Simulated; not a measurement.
## Geometry relaxation, with input and output: Ga$_{6}$N$_{6}$F (part 4 of 4)

Ga$_{6}$N$_{6}$F (slab, 26 atoms in the cell); DFT PBE+D3(BJ), scalar-relativistic, plane waves, PAW, no spin polarisation; cutoff 420 eV, 3×3×1 k-mesh, Gaussian smearing of 0.05 eV. The structure derives from an entry of the Crystallography Open Database. The input holds or restrains some coordinates. It belongs to a series of runs on one base structure; here: 1 F2 a cell, flat, over a top N site.

Trajectory as extended XYZ, continued
```
26
Lattice="6.3931 0.0000 0.0000 0.0000 5.2086 0.0000 0.0000 0.0000 24.4594" Properties=species:S:1:pos:R:3:forces:R:3 step=36 energy=-51627.76861
Ga    3.1966    0.0042    8.0000   -0.0090  -2.0262   1.4712
Ga    0.0000    0.0042    8.0000    0.0090  -2.0261   1.4712
N     3.1966    3.2511    8.0000    0.0017   0.6907   0.3551
N     0.0000    3.2511    8.0000   -0.0017   0.6907   0.3551
Ga    4.7948    2.6085    8.9228   -0.0001   1.1166  -1.5224
Ga    1.5983    2.6085    8.9228    0.0001   1.1083  -1.5474
N     4.7948    0.6468    8.9228   -0.0001   0.5169  -1.1213
N     1.5983    0.6468    8.9228   -0.0001   0.5130  -1.1621
Ga    4.7948    0.0042   10.7683   -0.0004  -0.3516   0.1712
Ga    1.5983    0.0042   10.7683   -0.0004  -0.4240   0.1675
N     4.7948    3.2511   10.7683   -0.0004   0.0731   0.7635
N     1.5983    3.2511   10.7683    0.0000   0.1185   0.5994
Ga    0.0097    2.6175   11.6753   -0.0008  -0.0003   0.0003
Ga    3.1869    2.6175   11.6754   -0.0002  -0.0002   0.0006
N     0.0067    0.6541   11.6597    0.0003  -0.0004   0.0006
N     3.1898    0.6541   11.6596   -0.0006  -0.0005   0.0010
Ga   -0.0711    0.0014   13.5417    0.0005   0.0008   0.0008
Ga    3.2667    0.0015   13.5418    0.0017   0.0003  -0.0002
N     0.0139    3.2684   13.5686   -0.0019   0.0005  -0.0001
N     3.1820    3.2684   13.5688    0.0005   0.0001  -0.0011
Ga    1.5978    2.6435   14.5311    0.0015  -0.0021  -0.0022
Ga    4.7945    2.4788   14.2297    0.0003  -0.0024  -0.0003
N     1.5979    0.6787   14.3042   -0.0010   0.0042   0.0007
N     4.7944    0.6569   14.4184    0.0011   0.0007  -0.0008
F     1.5979    0.1284   15.6564    0.0001  -0.0001  -0.0006
F     1.5973   -2.3835   16.2891    0.0000  -0.0005   0.0004
```

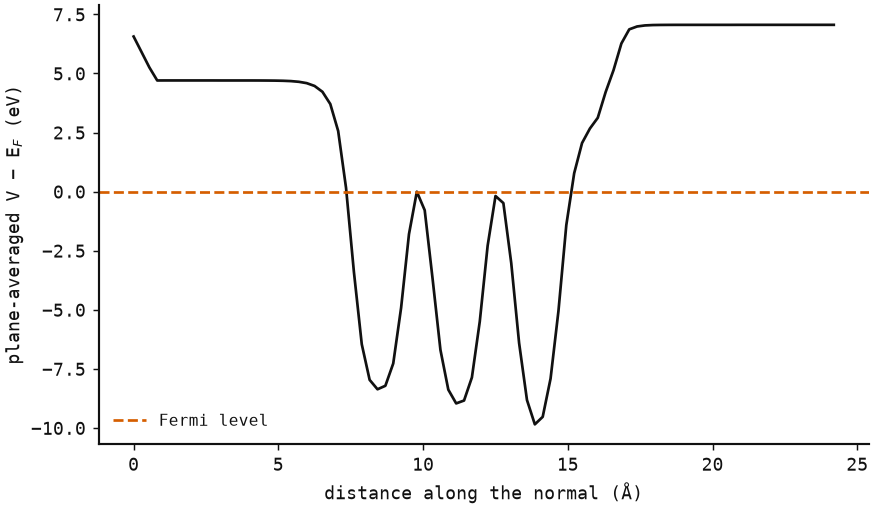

Figure 1. Plane average of the electrostatic potential energy of an electron across the cell, from the Fermi level. The vacuum level lies 7.06 eV above the Fermi level on the upper side and 4.70 eV on the lower.

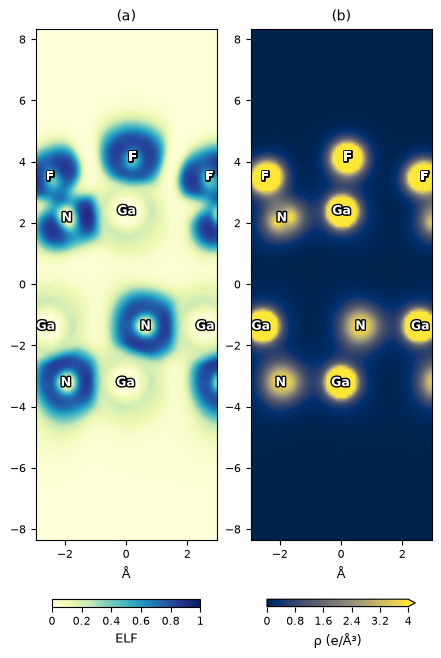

Figure 2. (a) ELF; (b) valence charge density (pseudo) on the (100) plane of the calculation cell, a cut from vacuum to vacuum. Atoms in the plane: Ga, N and F. N–F (1.46 Å): the density is about 1.8 e/Å³ at the midpoint; the ELF peaks at about 0.70 between the atoms. Ga–F (1.77 Å): ρ is about 0.9 e/Å³ halfway; the ELF is about 0.35 at the midpoint. Ga–N (1.96 Å): ρ at the midpoint is about 0.72 e/Å³; the ELF is about 0.45 at the midpoint. Ga–N (1.98 Å): ρ is about 0.73 e/Å³ halfway; the ELF is about 0.50 at the midpoint. The density dies away to nearly zero in the vacuum. In a PAW calculation such maps are meaningful between the atoms, not at the nuclei.

The PBE+D3(BJ) relaxation behind this (26 atoms in its input) took 21 min on 4 threads of Arm Neoverse V1, with a peak memory of 2.4 GiB. Launch command: `dft run input.yaml --threads 4 --pin off --max-ram 10240MiB --backend cpu --events-out ev --progress --plain --runs-dir out`. The host was shared, so the time is rough. The program was a development build.
